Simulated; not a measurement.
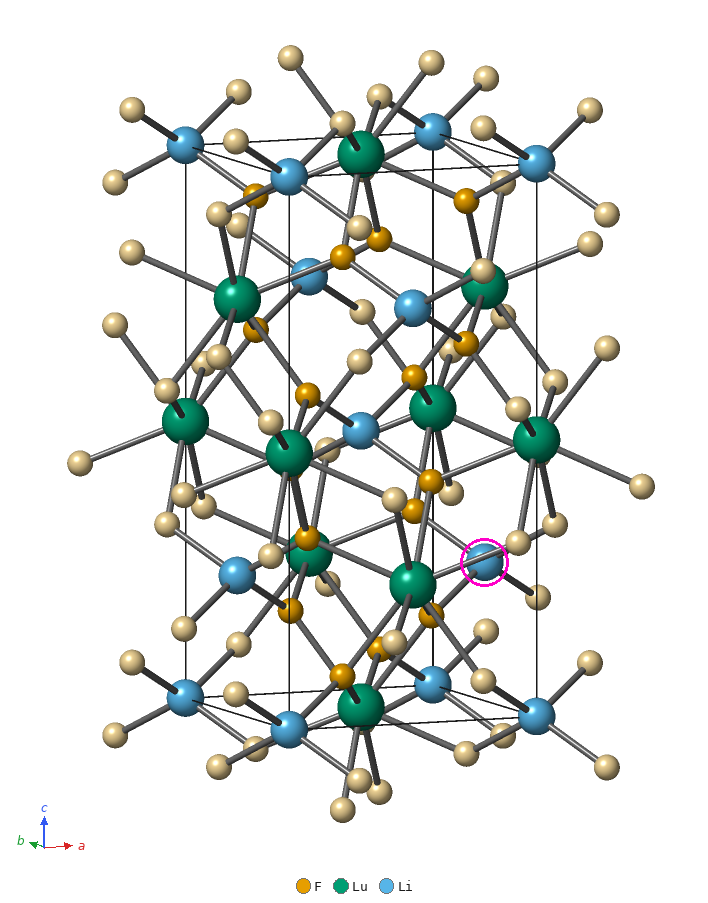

An orthographic ball-and-stick view of the structure, slightly off an axis. The drawn cell (a repeat of the simulation cell) is outlined; an atom on or near a face, edge or corner is repeated at each equivalent position. Bonded neighbours in the next cells are drawn too, in fainter colours.

The bonds drawn are F–Li up to 2.41 Å, F–Lu up to 2.83 Å (cut-off distances).

The composition is LiLuF4.

**Give the coordination environment of Lu.**

Eight F.

**Name the atom inside the ring and give its neighbours.**

It is a lithium atom, bonded to four F in a distorted tetrahedral arrangement.

**What is the topology of the bonding, in broad terms?**

The bonds build a three-dimensional framework.

Provenance: a structure listed in the Materials Project. Earlier steps of the study, as a rule a relaxation of our own, may have changed the cell and positions, so they can lie some per cent off the listed ones. An electronic-structure calculation with the program was run on it.

The run behind this (12 atoms in its input) took 8.8 s on 8 threads of AMD EPYC 9R45 (Zen 5), with a peak memory of 1.4 GiB. The command was `dft run input.yaml --threads 8 --pin off --max-ram 14336MiB --backend cpu --events-out ev --progress --plain --runs-dir out`. The host was shared, and the program was a development build.
